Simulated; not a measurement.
Consider LaNi2B2C.

Space group I4/mmm; computed without spin polarisation. The cell comes from a database of computed structures, not from a measurement.

```xyz
12
Lattice="3.7784 0.0000 0.0000 0.0000 3.7784 0.0000 0.0000 0.0000 9.8184" Properties=species:S:1:pos:R:3 pbc="T T T"
La    0.0000    0.0000    0.0000
La    1.8892    1.8892    4.9092
Ni    0.0000    1.8892    2.4546
Ni    1.8892    0.0000    7.3638
Ni    1.8892    0.0000    2.4546
Ni    0.0000    1.8892    7.3638
B     0.0000    0.0000    3.4181
B     1.8892    1.8892    8.3273
B     1.8892    1.8892    1.4911
B     0.0000    0.0000    6.4003
C     1.8892    1.8892    0.0000
C     0.0000    0.0000    4.9092
```

Computed with DFT PBE, scalar-relativistic, plane waves, PAW.

### What makes up the frontier states of this crystal?

The calculation finds no gap at the Fermi level. The states at the Fermi level: Ni 3d (50 %), La 5d (20 %) and B 2p (15 %) by Löwdin projection on a minimal orbital set; in space Ni about 65 %, La about 15 %, B about 10 % and C little.

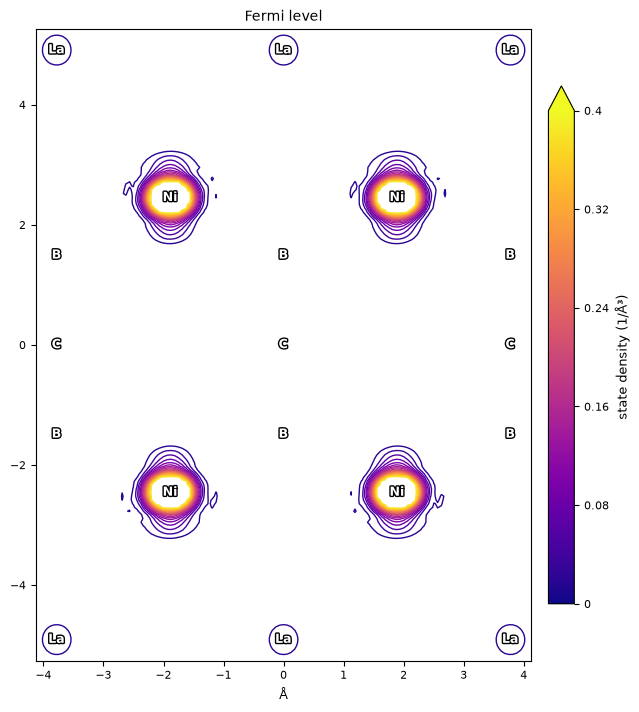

Computed densities of these states (window −0.25 to +0.25 eV about the Fermi level) on the (100) plane of the conventional cell.

In a PAW calculation such maps are meaningful between the atoms, not at the nuclei.

Time and hardware: of two timed runs behind this (inputs of 6 atoms), the shorter took 4.4 s of wall time and the longer 40 s, on 2 threads of Intel Xeon 6975P-C (Granite Rapids). Launch command: `dft run input.yaml --threads 2 --pin off --max-ram 4096MiB --backend cpu --events-out ev --progress --plain --runs-dir out`. The hosts were shared, so the times are rough. The program was a development build.
